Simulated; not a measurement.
**What a change does: single-point calculation on Al2O3**

System: Al2O3 (Pnnm, 10 atoms in the cell).
Method of the first run: Kohn-Sham DFT of a periodic cell, PBE, built-in PAW, no spin polarisation.

The structure derives from a Materials Project entry. Text and figures count atoms from 1; the logs count them from 0 in places.

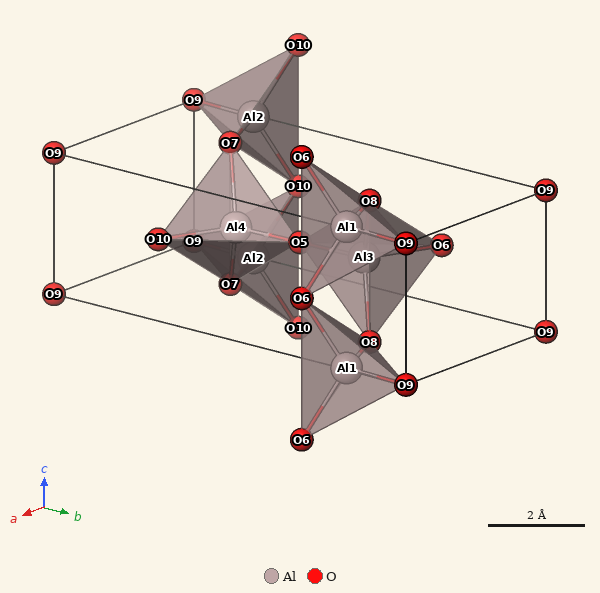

Figure 1. The structure (polyhedral view of the cell of the calculation, seen at an oblique angle; polyhedra are completed across the faces of the cell; atoms are numbered from 1 in the order of the input). An atom can appear more than once, as a periodic image.

Input, the first run:
```yaml
crystal:
  lattice:
    - [4.613777, 0.0, 0.0]
    - [0.0, 9.563279, 0.0]
    - [0.0, 0.0, 3.119862]
  atoms:
    - { symbol: Al, position: [0.982975, 0.824573, 0.0] }
    - { symbol: Al, position: [0.017025, 0.175427, 0.0] }
    - { symbol: Al, position: [0.482975, 0.675427, 0.5] }
    - { symbol: Al, position: [0.517025, 0.324573, 0.5] }
    - { symbol: O, position: [0.5, 0.5, 0.5] }
    - { symbol: O, position: [0.123635, 0.75305, 0.5] }
    - { symbol: O, position: [0.376365, 0.25305, 0.0] }
    - { symbol: O, position: [0.623635, 0.74695, 0.0] }
    - { symbol: O, position: [0.0, 0.0, 0.0] }
    - { symbol: O, position: [0.876365, 0.24695, 0.5] }
hamiltonian:
  xc: pbe
  pseudopotentials: { kind: paw }
kpoints:
  mp_grid: { grid: [6, 3, 9] }
scf:
  occupations: { method: fermi_dirac, width: 0.05 }
basis:
  ecutwfc: "500 eV"
output:
  forces: true
  stress: true
  eigenvalues: true
```

Command:
```bash
dft run input.yaml --threads 4 --pin off --max-ram 11264MiB --backend cpu --events-out ev --progress --plain --runs-dir out
```

Hardware: 4 threads of Arm Neoverse V2, 24 GiB of memory available, shared host.

Output, shortened to warnings, some set-up lines, iterations and results (the first run):
```
Basis set: ecut = 500 eV, 3509 PW (Γ), exchange–correlation on 72×144×48 points (8 copies of the dense FFT grid, shifted against one another)
Symmetry: 8 space group operations
k-points: 40 of 162
Initial density: superposition of atomic densities (neutral atoms: chi_scale 0, normalization atom), corrected by the library's trained network
[...]
SCF iter   1: F=—  HF=-5568.681161 eV  |F-HF|=—  |Δ(HF+E_count)|=         —  Δρ=1.73e-3  dr2=2.01e-3  ethr=1.77e-3  ⟨swp⟩=6.8  Hψ=7021  notcnv=0  defer=6
SCF iter   2: F=—  HF=-5568.681314 eV  |F-HF|=—  |Δ(HF+E_count)|=   1.53e-4  Δρ=9.05e-4  dr2=8.91e-4  ethr=4.19e-6  ⟨swp⟩=2.0  Hψ=2654  notcnv=0  defer=85
SCF iter   3: F=—  HF=-5568.681453 eV  |F-HF|=—  |Δ(HF+E_count)|=   1.39e-4  Δρ=7.02e-4  dr2=4.67e-4  ethr=1.86e-6  ⟨swp⟩=2.0  Hψ=2190  notcnv=0  defer=49
SCF iter   4: F=—  HF=-5568.681372 eV  |F-HF|=—  |Δ(HF+E_count)|=   8.11e-5  Δρ=1.72e-4  dr2=3.50e-5  ethr=9.74e-7  ⟨swp⟩=2.0  Hψ=1797  notcnv=0  defer=49
SCF iter   5: F=—  HF=-5568.681613 eV  |F-HF|=—  |Δ(HF+E_count)|=   2.41e-4  Δρ=5.26e-5  dr2=2.96e-6  ethr=7.28e-8  ⟨swp⟩=2.0  Hψ=2114  notcnv=0  defer=49
SCF iter   6: F=—  HF=-5568.681614 eV  |F-HF|=—  |Δ(HF+E_count)|=   1.53e-6  Δρ=2.47e-5  dr2=6.53e-7  ethr=6.16e-9  ⟨swp⟩=2.0  Hψ=2015  notcnv=0  defer=49
SCF iter   7: F=-5568.681614 eV  HF=-5568.681614 eV  |F-HF|=4.98e-8  |Δ(HF+E_count)|=   5.99e-8  Δρ=1.01e-5  dr2=9.74e-8  ethr=2.08e-10  ⟨swp⟩=9.1  Hψ=6530  notcnv=0
SCF 1 converged in 7 iterations: F = -5568.681614 eV  dr2 = 9.74e-8
SCF converged after 7 iterations
Free energy (F): -5568.681614 eV
Harris-Foulkes:  -5568.681614 eV  (|F-HF|=4.98e-8)
Internal energy: -5568.681614 eV  (E = F + TS)
E sigma→0 (E₀):  -5568.681614 eV
Fermi energy:    4.690735 eV
--- Per-component energies (eV) ---
  E_band       = -187.916278
  E_kinetic    = 1165.385582
  E_local      = -3052.549316  (includes V_loc(G=0)·N_el)
  E_nonlocal   = 328.157219
  E_hartree    = 1145.991600
  E_xc         = -606.335328
  E_vxc        = -686.539482  (∫ρ·V_xc dr)
  E_paw        = -2822.939701  (= ΣΔE_a)
  E_vpaw       = -234.375236  (= ΣTr[D̂ρ^β])
  E_aug_tail   = 0.006286  (compensation charges beyond the density's cutoff)
  E_ewald      = -1726.397955
  E_smearing   = -0.000000  (= −TS)
  E_closure    = 0.000000  (closes the sum)
  Σ components = -5568.681614   (vs F -5568.681614, Δ=0.00e0)
--- Forces (eV/Å), atoms counted from 1 ---
  atom   1  Al    -0.04806423    -0.02784529     0.00000000
  atom   2  Al     0.04806423     0.02784529     0.00000000
  atom   3  Al    -0.04806423     0.02784529     0.00000000
  atom   4  Al     0.04806423    -0.02784529     0.00000000
  atom   5  O      0.00000000     0.00000000     0.00000000
  atom   6  O      0.15320795    -0.11317517     0.00000000
  atom   7  O     -0.15320795    -0.11317517     0.00000000
  atom   8  O      0.15320795     0.11317517     0.00000000
  atom   9  O      0.00000000     0.00000000     0.00000000
  atom  10  O     -0.15320795     0.11317517     0.00000000
  max |Σ_I F_I| component: 8.33e-17 eV/Å
--- Stress (GPa, compression-positive) ---
        1.285618       0.000000       0.000000
        0.000000       1.708693       0.000000
        0.000000       0.000000      -2.924869
  P = ⅓ Tr σ = 0.0231 GPa (0.231 kbar)
```

The input of the second run differs as follows (lines with − go, lines with + come):
```diff
-  mp_grid: { grid: [6, 3, 9] }
+  mp_grid: { grid: [8, 4, 12] }
-basis:
-  ecutwfc: "500 eV"
```

Predict how the results change.

The free energy of the second run is 3.2 meV per atom higher, the joint effect of these numerical settings. The number of SCF iterations is the same. The irreducible k-points go from 40 to 105. The plane waves at Γ go from 3509 to 2707. On the same kind of shared host the second run took about 1.8 times as long.

Output, shortened to warnings, some set-up lines, iterations and results (the second run):
```
Basis set: ecut = 420 eV, 2707 PW (Γ), exchange–correlation on 64×128×48 points (8 copies of the dense FFT grid, shifted against one another)
Symmetry: 8 space group operations
k-points: 105 of 384
Initial density: superposition of atomic densities (neutral atoms: chi_scale 0, normalization atom), corrected by the library's trained network
[...]
SCF iter   1: F=—  HF=-5568.650538 eV  |F-HF|=—  |Δ(HF+E_count)|=         —  Δρ=1.48e-3  dr2=1.89e-3  ethr=1.77e-3  ⟨swp⟩=6.7  Hψ=18345  notcnv=0  defer=31
SCF iter   2: F=—  HF=-5568.650703 eV  |F-HF|=—  |Δ(HF+E_count)|=   1.65e-4  Δρ=8.08e-4  dr2=8.32e-4  ethr=3.94e-6  ⟨swp⟩=2.0  Hψ=6926  notcnv=0  defer=195
SCF iter   3: F=—  HF=-5568.650899 eV  |F-HF|=—  |Δ(HF+E_count)|=   1.97e-4  Δρ=6.95e-4  dr2=4.67e-4  ethr=1.73e-6  ⟨swp⟩=2.0  Hψ=5891  notcnv=0  defer=38
SCF iter   4: F=—  HF=-5568.650792 eV  |F-HF|=—  |Δ(HF+E_count)|=   1.07e-4  Δρ=1.94e-4  dr2=4.06e-5  ethr=9.74e-7  ⟨swp⟩=2.1  Hψ=4700  notcnv=0  defer=38
SCF iter   5: F=—  HF=-5568.650042 eV  |F-HF|=—  |Δ(HF+E_count)|=   7.50e-4  Δρ=6.94e-5  dr2=5.33e-6  ethr=8.46e-8  ⟨swp⟩=2.0  Hψ=5591  notcnv=0  defer=38
SCF iter   6: F=—  HF=-5568.650044 eV  |F-HF|=—  |Δ(HF+E_count)|=   1.39e-6  Δρ=4.44e-5  dr2=2.13e-6  ethr=1.11e-8  ⟨swp⟩=2.0  Hψ=5336  notcnv=0  defer=38
SCF iter   7: F=-5568.650044 eV  HF=-5568.650044 eV  |F-HF|=2.69e-8  |Δ(HF+E_count)|=   2.23e-7  Δρ=8.01e-6  dr2=6.35e-8  ethr=2.08e-10  ⟨swp⟩=6.2  Hψ=15825  notcnv=0
SCF 1 converged in 7 iterations: F = -5568.650044 eV  dr2 = 6.35e-8
SCF converged after 7 iterations
Free energy (F): -5568.650044 eV
Harris-Foulkes:  -5568.650044 eV  (|F-HF|=2.69e-8)
Internal energy: -5568.650044 eV  (E = F + TS)
E sigma→0 (E₀):  -5568.650044 eV
Fermi energy:    4.706981 eV
--- Per-component energies (eV) ---
  E_band       = -187.943487
  E_kinetic    = 1166.435751
  E_local      = -3052.692142  (includes V_loc(G=0)·N_el)
  E_nonlocal   = 327.258188
  E_hartree    = 1146.021193
  E_xc         = -606.604905
  E_vxc        = -686.887823  (∫ρ·V_xc dr)
  E_paw        = -2822.685262  (= ΣΔE_a)
  E_vpaw       = -234.126379  (= ΣTr[D̂ρ^β])
  E_aug_tail   = 0.015087  (compensation charges beyond the density's cutoff)
  E_ewald      = -1726.397955
  E_smearing   = -0.000000  (= −TS)
  E_closure    = 0.000000  (closes the sum)
  Σ components = -5568.650044   (vs F -5568.650044, Δ=0.00e0)
--- Forces (eV/Å), atoms counted from 1 ---
  atom   1  Al    -0.04814702    -0.02689878     0.00000000
  atom   2  Al     0.04814702     0.02689878     0.00000000
  atom   3  Al    -0.04814702     0.02689878     0.00000000
  atom   4  Al     0.04814702    -0.02689878     0.00000000
  atom   5  O      0.00000000     0.00000000     0.00000000
  atom   6  O      0.15346949    -0.11258391     0.00000000
  atom   7  O     -0.15346949    -0.11258391     0.00000000
  atom   8  O      0.15346949     0.11258391     0.00000000
  atom   9  O     -0.00000000    -0.00000000     0.00000000
  atom  10  O     -0.15346949     0.11258391     0.00000000
  max |Σ_I F_I| component: 5.55e-17 eV/Å
--- Stress (GPa, compression-positive) ---
        1.278664       0.000000       0.000000
        0.000000       1.681541       0.000000
        0.000000       0.000000      -2.933631
  P = ⅓ Tr σ = 0.0089 GPa (0.089 kbar)
```

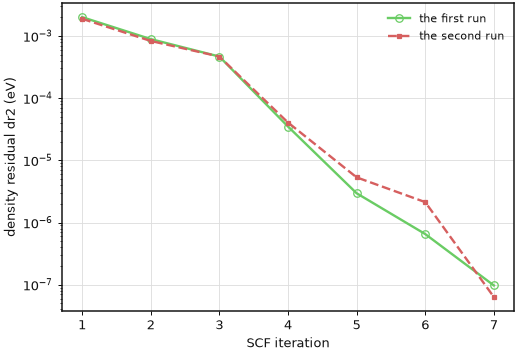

Figure 2. Convergence of the two runs: density residual dr2 against the SCF iteration. The first run takes 7 iterations in all, and the second run takes 7.

The two runs side by side:

| quantity | the first run | the second run |
| --- | --- | --- |
| outcome | converged | converged |
| free energy per atom (eV) | −556.8682 | −556.8650 |
| gap on the mesh (eV) | 3.52 | 3.52 |
| pressure (GPa) | 0.02 | 0.01 |
| largest force (eV/Å) | 0.190 | 0.190 |
| SCF iterations | 7 | 7 |
| irreducible k-points | 40 | 105 |
| plane waves at Γ | 3509 | 2707 |
| wall time (shared host) | 2.9 s | 5.3 s |
